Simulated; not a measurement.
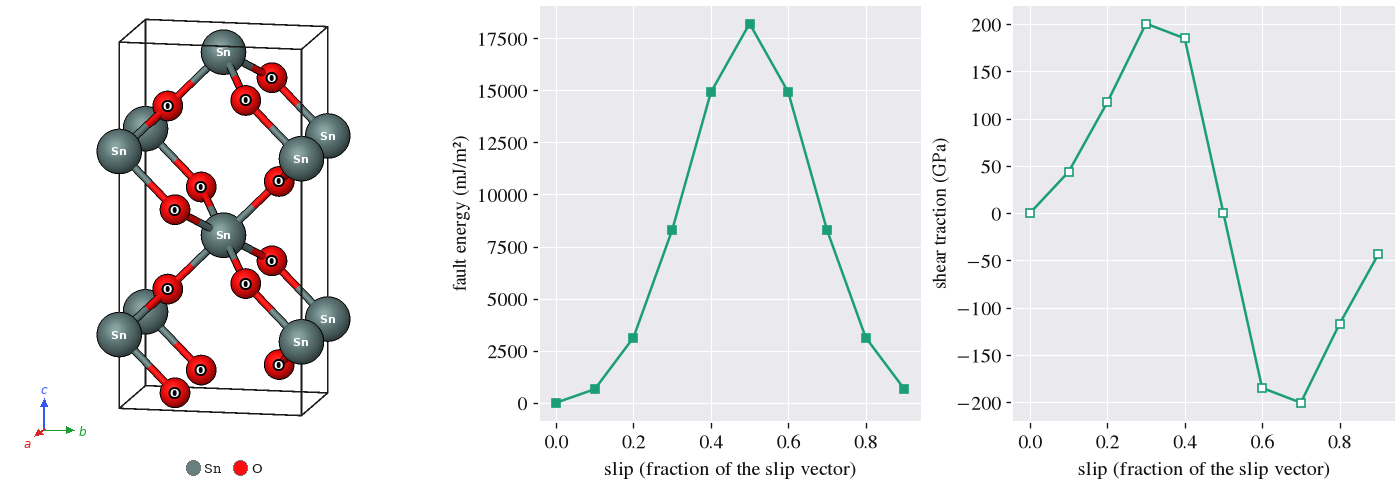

The figure shows the fault energy and shear traction against slip for SnO₂, space group P4_2/mnm (No. 136). The cell is drawn beside the plot.

The given structure:
```yaml
crystal:
  lattice:
    - [0.00000, 0.00000, -3.20071]
    - [-4.75982, 0.00000, 0.00000]
    - [0.00000, 9.52012, 0.00000]
  atoms:
    - { symbol: Sn, position: [0.50000, 0.50000, 0.95150] }
    - { symbol: Sn, position: [0.50000, 0.50000, 0.45150] }
    - { symbol: Sn, position: [0.00000, 0.00000, 0.20150] }
    - { symbol: Sn, position: [0.00000, 0.00000, 0.70150] }
    - { symbol: O, position: [0.00000, 0.69414, 0.85448] }
    - { symbol: O, position: [0.00000, 0.69414, 0.35448] }
    - { symbol: O, position: [0.50000, 0.19414, 0.79852] }
    - { symbol: O, position: [0.50000, 0.19414, 0.29852] }
    - { symbol: O, position: [0.50000, 0.80586, 0.10448] }
    - { symbol: O, position: [0.50000, 0.80586, 0.60448] }
    - { symbol: O, position: [0.00000, 0.30586, 0.04852] }
    - { symbol: O, position: [0.00000, 0.30586, 0.54852] }
```

Computed with an electronic-structure code: rigid slide of a crystal across a plane by tilting cell vector c, one fault a cell, unrelaxed, by plane-wave density functional theory with PAW datasets, free energies less that of the undisturbed cell; scalar-relativistic. Level: r2SCAN, no spin polarisation.

- wave cutoff: 500 eV
- k mesh: 8×6×3
- occupations: Gaussian
- smearing width: 0.05 eV
- k shift: (0, 0, 0) (mesh steps)
- start: relaxed
- height of the cut: 0 (fraction of cell vector c)
- slip vector: (1, 0) (multiples of cell vectors a and b)

The points at slip 0.6, 0.7, 0.8 and 0.9 follow from computed ones by symmetry.

How high is the barrier to slip, and is there a metastable fault?

Answer. The highest fault energy among the points, a lower bound to the barrier to rigid slip along this vector, is 18200 mJ/m² at slip 0.5; no local minimum, hence no metastable fault, shows among the points.

Read off the course of the shear traction.

Answer. It goes from 0 GPa at slip 0.0 to −44 GPa at 0.9, not monotonically, with a high of 200 GPa at 0.3 and a low of −200 GPa at 0.7.

Limits of the calculation: atoms far too close at some points of the scan; odd k mesh can miss points on the zone edge.

Run times: 6 of the runs behind this (r2SCAN single point; inputs of 12 atoms) took 11 to 45 s of wall time each (median 33 s), on 2 threads of Intel Xeon 6975P-C (Granite Rapids). Launch command: `dft run input.yaml --threads 2 --pin off --max-ram 5120MiB --backend cpu --events-out ev --progress --plain --runs-dir out`. The hosts were shared with other jobs. The program was a development build.
